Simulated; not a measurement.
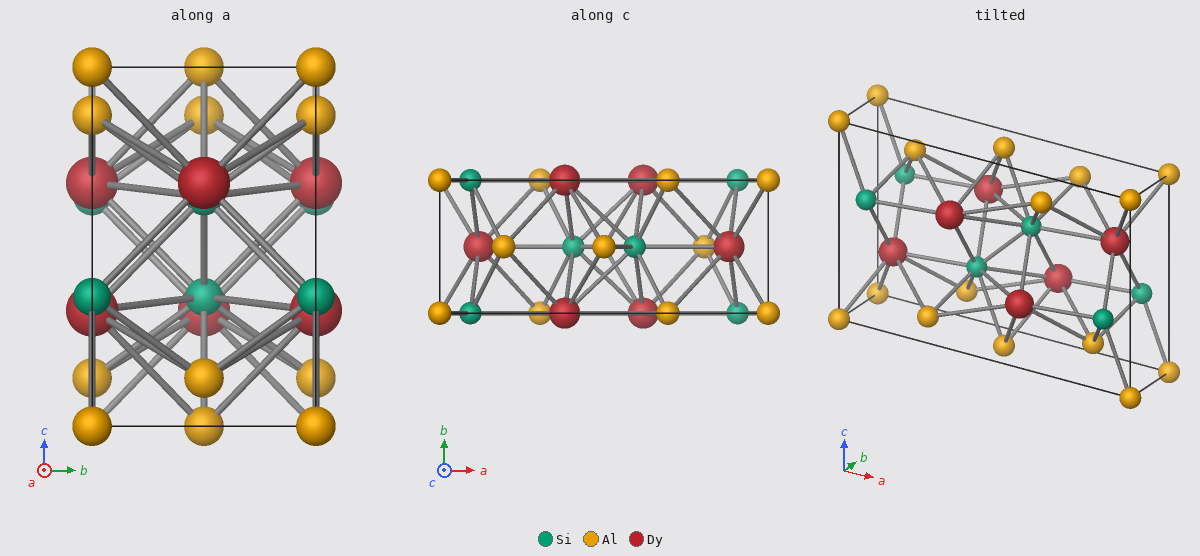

Shown here is a ball-and-stick view of the crystal, taken along the a axis, along the c axis and slightly off an axis. The lines enclose the conventional unit cell; boundary atoms appear with their images.

Cell constants: a = 10.07 Å, b = 4.00 Å, c = 6.54 Å, α = 90.00°, β = 100.96°, γ = 90.00°.

Give the chemical formula.

Answer. Dy2Al3Si2. The cell holds 4 Dy, 6 Al, 4 Si, counting shared atoms by their share.

Which of the Bravais lattices applies?

Answer. Base-centred monoclinic.

Which of the 230 space groups is it?

Answer. C2/m (No. 12), with Si on 4i, Al on 4i, Dy on 4i and Al on 2a.

How many neighbours does Si have, and of what kind?

Answer. Each Si has five Dy, three Al and one Si (about 2.9 to 3.0 Å to Dy, 2.6 to 2.7 Å to Al, 2.4 Å to Si).

Describe the bonded network.

Answer. The bonds build a three-dimensional framework.

The model is a structure as deposited in the Crystallography Open Database, scaled to 98.4 % of the listed volume; its atoms and cell weren't optimised. A calculation with the program used it as input.

The run behind this (7 atoms in its input) took 7.3 min of wall time on one thread of Arm Neoverse V1, with a peak memory of 0.67 GiB. The command was `dft run input.yaml --threads 1 --pin off --max-ram 2560MiB --backend cpu --events-out ev --progress --plain --runs-dir out`. The host was shared, and the program was a development build.
